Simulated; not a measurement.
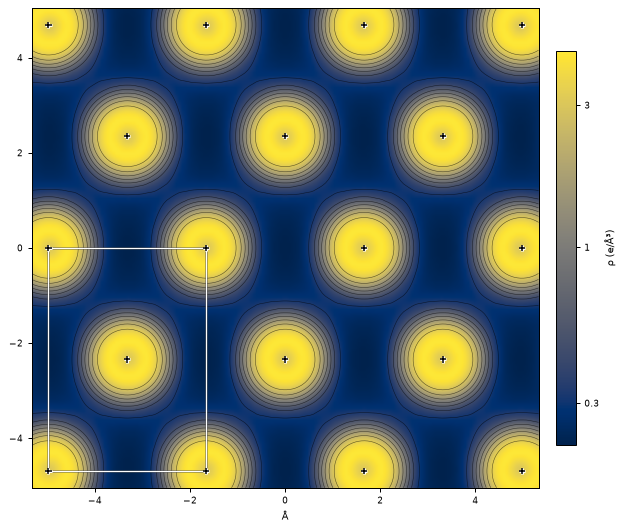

The valence charge density (pseudo) on a plane through atoms (crosses mark nuclei in the plane).

Computed with DFT PBE, scalar-relativistic, plane waves, PAW.

Candidates:
A. Ta, a = 3.32 Å, b = 3.32 Å, c = 3.32 Å, α = 90.00°, β = 90.00°, γ = 90.00°. Space group Im-3m; a cell that goes back to a database of computed crystals (as listed there, or changed since), not necessarily the ambient phase; computed without spin polarisation.
B. InSb (slab), a = 4.68 Å, b = 7.70 Å, c = 24.46 Å, α = 90.00°, β = 90.00°, γ = 90.00°. Not relaxed (largest force 1.0 eV/Å).
C. ZnO, a = 3.28 Å, b = 3.28 Å, c = 5.29 Å, α = 90.00°, β = 90.00°, γ = 120.00°. Space group P6₃mc; a cell that goes back to a database of computed crystals (as listed there, or changed since), not necessarily the ambient phase.

Question: Which candidate gave the map?

Answer: Candidate A: Ta on the (110) plane of the conventional cell, which holds Ta. Ta–Ta (2.87 Å): the density is about 0.3 e/Å³ at the midpoint.

Wall times: PBE cell relaxation (2 runs), 6.6 to 38 s each; PBE single point (12 atoms), 4.5 min. They ran on one thread of various Arm Neoverse and Intel Xeon processors. This isn't a like-for-like benchmark. The hosts were shared with other jobs. The program was a development build.
